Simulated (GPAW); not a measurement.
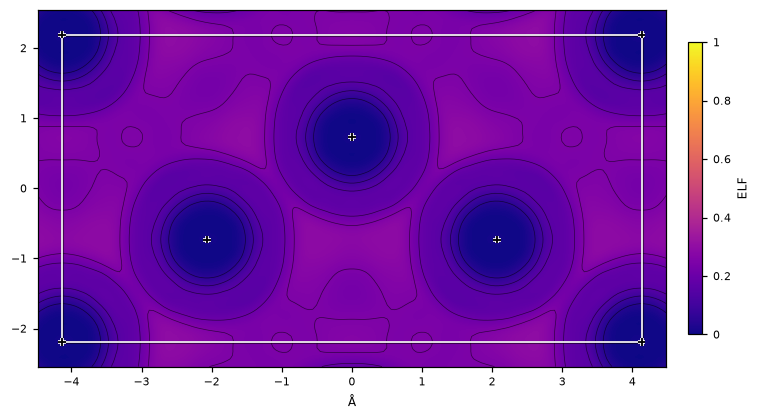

The ELF on a plane through atoms (crosses mark nuclei in the plane).

Method: GPAW, Kohn-Sham DFT of a periodic cell, PBEsol, PAW data sets made by gpaw-setup for the functional.

Candidates:
A. TaN, a = 4.42 Å, b = 4.42 Å, c = 4.42 Å, α = 90.00°, β = 90.00°, γ = 90.00°. Space group Fm-3m; a cell that goes back to a database of computed crystals (as listed there, or changed since), not necessarily the ambient phase; computed pressure about −11 GPa in this cell.
B. AgI, a = 6.17 Å, b = 6.17 Å, c = 6.17 Å, α = 90.00°, β = 90.00°, γ = 90.00°. Space group Fm-3m; a cell that goes back to a database of computed crystals (as listed there, or changed since), not necessarily the ambient phase; computed pressure about −3 GPa in this cell.
C. Cu, a = 2.53 Å, b = 2.53 Å, c = 8.26 Å, α = 90.00°, β = 90.00°, γ = 120.00°. Space group P6₃/mmc; a cell that goes back to a database of computed crystals (as listed there, or changed since), not necessarily the ambient phase.

**Which system is this?**

Candidate C: Cu on the (110) plane of the conventional cell, which holds Cu. Cu–Cu (2.53 Å): the ELF is about 0.25 at the midpoint: no shared electron pair shows on this line.

Time and hardware: 3 timed runs behind this (inputs of 2 to 4 atoms) needed 11 s to 1.9 min of wall time each, on one thread of various AMD EPYC and Arm Neoverse processors. The hosts were shared, so the times are rough.
